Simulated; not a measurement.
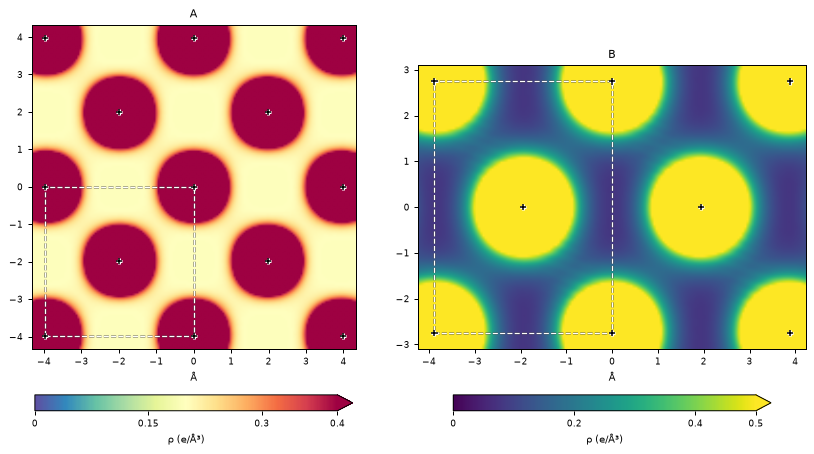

The valence charge density (pseudo) of 2 systems, each on a plane through atoms (crosses mark nuclei in the plane).

The calculation used Kohn-Sham DFT of a periodic cell, r2SCAN, built-in PAW.

System 1: Bi, the (11̄0) plane of the conventional cell. Space group Im-3m; a cell that goes back to a database of computed crystals (as listed there, or changed since), not necessarily the ambient phase; computed pressure about 4 GPa in this cell.

```
Bi
1.0
     3.88196    0.00000    0.00000
     0.00000    3.88196    0.00000
     0.00000    0.00000    3.88196
Bi
2
Cartesian
  0.0000 0.0000 0.0000
  1.9410 1.9410 1.9410
```

System 2: Ti, the (010) plane of the conventional cell. Space group Fm-3m; computed pressure about 13 GPa in this cell.

```
Ti
1.0
     3.97712    0.00000    0.00000
     0.00000    3.97712    0.00000
     0.00000    0.00000    3.97712
Ti
4
Direct
  0.00000 0.00000 0.00000
  0.50000 0.50000 0.00000
  0.50000 0.00000 0.50000
  0.00000 0.50000 0.50000
```

### Which map belongs to which system?

Panel A is system 2, Ti: the plane holds Ti. Ti–Ti (2.81 Å): ρ at the midpoint is about 0.21 e/Å³. Panel B is system 1, Bi: the plane holds Bi. Bi–Bi (3.36 Å): the density is about 0.18 e/Å³ at the midpoint.

Of two timed runs behind this (r2SCAN single point), the shorter needed 1.6 s of wall time and the longer 2.1 s, on 2 threads of AMD EPYC 7R43 (Zen 3). Launch command: `dft run input.yaml --threads 2 --pin off --max-ram 5632MiB --backend cpu --events-out ev --progress --plain --runs-dir out`. The hosts were shared with other jobs. The program was a development build.
